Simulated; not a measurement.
**Nudged elastic band, with input and output: Si₃₀P (part 5 of 5)**

The same run, continued: Si₃₀P (defect cell, 31 atoms in the cell); DFT PBE, scalar-relativistic, plane waves, PAW, spin-polarised; cutoff 420 eV, 2×2×2 k-mesh, Gaussian smearing of 0.02 eV, collinear spins. The structure derives from a Materials Project entry. It belongs to a series of runs on one base structure; here: climbing-image band for the jump of P by 2.26 A.

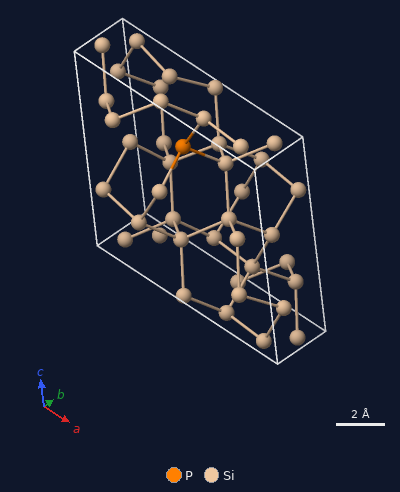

The input geometry (ball-and-stick view of the cell of the calculation, seen slightly off an axis). An atom can appear more than once, as a periodic image.

The last band as extended XYZ, continued
```
31
Lattice="0.0000 -6.6706 6.3650 -0.0000 6.6706 6.3650 -7.7026 -0.0000 -6.3650" Properties=species:S:1:pos:R:3:forces:R:3 image=5 energy=-19826.78374
P    -5.7769    0.7926   -0.3254    0.0000   0.5538  -0.1970
Si   -1.8952   -1.1377    6.7634    0.0564  -0.0008   0.0281
Si   -3.9579    2.1322    0.3595    0.0783   0.1195   0.0076
Si   -3.8792    2.2727    6.7950    0.0204  -0.0892  -0.0007
Si   -5.7769   -1.1033    6.7733    0.0000  -0.0004   0.0203
Si    0.0279   -4.3979    6.7950   -0.0204  -0.0892  -0.0007
Si    0.1066    2.1322    6.7245   -0.0783   0.1195   0.0076
Si   -1.9561   -1.1377    0.3984   -0.0564  -0.0008   0.0281
Si   -3.8935   -2.1976    3.5550    0.0184  -0.0244   0.0369
Si    0.0423   -2.1976    9.9201   -0.0184  -0.0244   0.0369
Si   -1.9405    1.1261    3.5774   -0.0010  -0.0255   0.0027
Si   -1.9108    1.1261    9.9425    0.0010  -0.0255   0.0027
Si   -3.8683    4.4503    3.6279   -0.0109  -0.0227   0.0298
Si   -5.7769    1.1079   -2.6541    0.0000   0.0779  -0.1337
Si   -5.7769    1.0604    3.5558    0.0000  -0.0693  -0.0319
Si    0.0170   -2.2203    3.6279    0.0109  -0.0227   0.0298
Si   -5.7769   -1.1242    2.5849    0.0000  -0.0898  -0.0128
Si   -1.9304   -1.1130    9.1558    0.0080  -0.0158   0.0218
Si   -3.8829    2.2219    2.7623   -0.0174  -0.0139   0.0141
Si   -3.8700   -4.4485    2.8245    0.0387   0.0003  -0.0137
Si   -5.7769   -1.0909   -3.5760    0.0000   0.0025   0.0352
Si    0.0187    2.2221    2.8245   -0.0387   0.0003  -0.0137
Si    0.0316    2.2219    9.1273    0.0174  -0.0139   0.0141
Si   -1.9209   -1.1130    2.7908   -0.0080  -0.0158   0.0218
Si   -3.8708   -2.2795    5.9403    0.0412   0.0336   0.0169
Si    0.0195    4.3911    5.9403   -0.0412   0.0336   0.0169
Si   -1.9289    1.1191    5.9700    0.0247  -0.0386  -0.0046
Si   -1.9224    1.1191   -0.3951   -0.0247  -0.0386  -0.0046
Si   -4.0120   -2.1531   -0.3341   -0.0088  -0.1379   0.0214
Si   -5.7769    1.1127    5.9510    0.0000  -0.0439  -0.0010
Si    0.1608   -2.1531    6.0309    0.0088  -0.1379   0.0214
31
Lattice="0.0000 -6.6706 6.3650 -0.0000 6.6706 6.3650 -7.7026 -0.0000 -6.3650" Properties=species:S:1:pos:R:3:forces:R:3 image=6 energy=-19826.92967
P    -5.7769    1.0643   -0.3773    0.0000   0.0126   0.0115
Si   -1.7820   -1.1177    6.7703   -0.0074  -0.0055  -0.0016
Si   -3.9173    2.2484    0.3527   -0.0189   0.0006  -0.0105
Si   -3.8655    2.2183    6.7737    0.0042   0.0002  -0.0028
Si   -5.7769   -1.0991    6.7787    0.0000  -0.0055  -0.0002
Si    0.0142   -4.4523    6.7737   -0.0042   0.0002  -0.0028
Si    0.0660    2.2484    6.7177    0.0189   0.0006  -0.0105
Si   -2.0693   -1.1177    0.4053    0.0074  -0.0055  -0.0016
Si   -3.8636   -2.2180    3.5715    0.0000  -0.0041   0.0053
Si    0.0123   -2.2180    9.9365    0.0000  -0.0041   0.0053
Si   -1.9420    1.1155    3.5713    0.0006   0.0023   0.0036
Si   -1.9092    1.1155    9.9363   -0.0006   0.0023   0.0036
Si   -3.8807    4.4377    3.6248    0.0016   0.0039  -0.0019
Si   -5.7769    1.1556   -2.7040    0.0000   0.0053   0.0083
Si   -5.7769    1.0491    3.5374    0.0000   0.0059   0.0096
Si    0.0294   -2.2329    3.6248   -0.0016   0.0039  -0.0019
Si   -5.7769   -1.1527    2.6686    0.0000   0.0028  -0.0024
Si   -1.9311   -1.1175    9.1592   -0.0049   0.0021  -0.0042
Si   -3.8833    2.2230    2.7546    0.0062  -0.0032  -0.0015
Si   -3.8489   -4.4492    2.7976    0.0009   0.0025  -0.0050
Si   -5.7769   -1.0730   -3.5652    0.0000  -0.0021   0.0005
Si   -0.0024    2.2214    2.7976   -0.0009   0.0025  -0.0050
Si    0.0320    2.2230    9.1197   -0.0062  -0.0032  -0.0015
Si   -1.9201   -1.1175    2.7942    0.0049   0.0021  -0.0042
Si   -3.7988   -2.1953    5.9573   -0.0060  -0.0026   0.0079
Si   -0.0525    4.4753    5.9573    0.0060  -0.0026   0.0079
Si   -1.8897    1.1184    5.9601   -0.0097  -0.0030   0.0029
Si   -1.9616    1.1184   -0.4049    0.0097  -0.0030   0.0029
Si   -4.1111   -2.2215   -0.3476   -0.0073  -0.0071  -0.0065
Si   -5.7769    1.0834    5.9404    0.0000   0.0087   0.0014
Si    0.2598   -2.2215    6.0175    0.0073  -0.0071  -0.0065
```

Time and hardware: the PBE path search behind this (31 atoms in its input) took 22 min (wall time) on 4 threads of Arm Neoverse V1, with a peak memory of 4.4 GiB. Launch command: `dft run input.yaml --threads 4 --pin off --max-ram 10240MiB --backend cpu --events-out ev --progress --plain --runs-dir out`. The host was shared with other jobs. The program was a development build.
